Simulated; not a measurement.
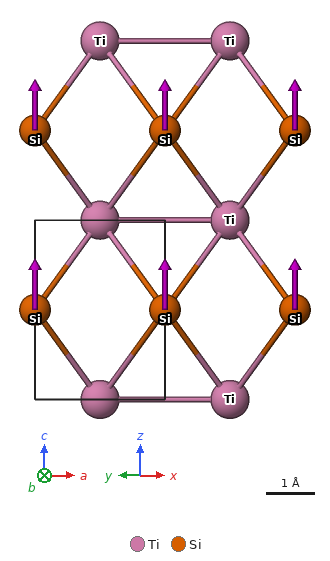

A scan of crystalline TiSi (Cmmm): the whole Si sublattice is shifted rigidly, along Cartesian [0 0 1], all else fixed. The picture shows the reference cell. The purple arrows give the direction of positive displacement. A ball-and-stick model of the cell of the calculation, repeated 2 × 2 × 2 with one cell outlined, seen along the b axis.

These are results of an electronic-structure code, DFT r2SCAN, scalar-relativistic, plane waves, PAW, not measurements. Set-up: plane-wave cutoff 500 eV; k-point mesh 18 × 18 × 12; occupations gaussian; smearing width 0.15 eV; no spin polarisation. Energies (free energies at the smearing named) are counted from the cell as listed in its source, which wasn't relaxed.

```
Ti Si
1.0
     1.81618   -2.11762    0.00000
     1.81618    2.11762    0.00000
     0.00000    0.00000    3.80393
Ti Si
1 1
Direct
  0.50000 0.50000 0.00000
  0.00000 0.00000 0.50000
```

Give the energy at each point (the displacement: −0.200, −0.150, −0.100, −0.050, 0.000, 0.050, 0.100, 0.150, 0.175, 0.200 Å).

Answer.
```csv
displacement (Å),energy change (meV/cell)
−0.200,169.6
−0.150,94.6
−0.100,41.8
−0.050,10.4
0.000,0.0
0.050,10.4
0.100,41.8
0.150,94.6
0.175,129.2
0.200,169.6
```

Points that are alike by symmetry were computed once.

Of the computed points the lowest is at the displacement 0.00 Å, 0.0 meV/cell. At the ends of the scan the energy is 169.6 meV/cell (−0.20 Å) and 169.6 meV/cell (0.20 Å). A fit over the points gives a curvature at zero of about 8.4 eV/Å² per cell. The well is symmetric. At the highest point the shortest interatomic distance is 2.49 Å, against 2.63 Å in the reference. The distortion takes the space group from Cmmm to Cmm2.

The computed profile (hollow markers are points alike by symmetry):

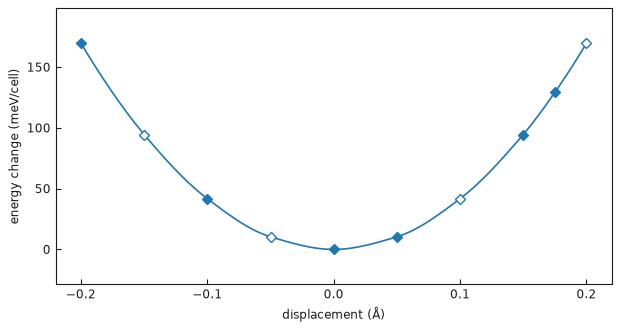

Cost: 6 of the runs behind this (r2SCAN single point; inputs of 2 atoms) took 48 to 81 s of wall time each (median 60 s), on one thread of Arm Neoverse V1 or Intel Xeon Platinum 8259CL (Skylake/Cascade Lake). Launch command: `dft run input.yaml --threads 1 --pin off --max-ram 2560MiB --backend cpu --events-out ev --progress --plain --runs-dir out`. The hosts were shared with other jobs. The program was a development build.
